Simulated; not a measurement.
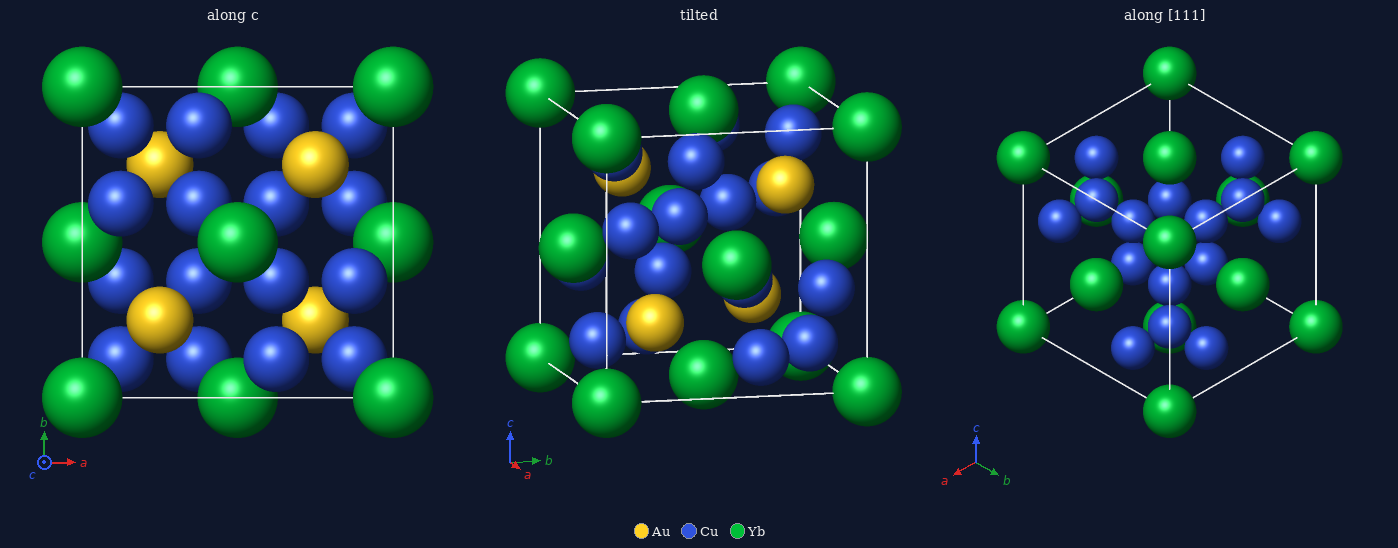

Spheres-only drawing of the structure, looking along the c axis, slightly off an axis and along [111]. Atoms at the boundary of the conventional unit cell (the box) are drawn once for each face, edge or corner they touch.

Lattice: a = 7.045 Å, b = 7.045 Å, c = 7.045 Å, α = 90.00°, β = 90.00°, γ = 90.00°.

### What composition does the cell have?

YbCu₄Au. The cell holds 4 Yb, 16 Cu, 4 Au, counting shared atoms by their share.

### To which lattice type does it belong?

Face-centred cubic.

Provenance: a structure listed in the Materials Project. The cell was then set to another volume. The atoms were relaxed in a fixed cell with the program, DFT r2SCAN, scalar-relativistic, plane waves, PAW.

Run time: the r2SCAN relaxation behind this (6 atoms in its input) took 9.8 s on 4 threads of AMD EPYC 9R45 (Zen 5), with a peak memory of 0.87 GiB. The host was shared, so the time is rough. The program was a development build.
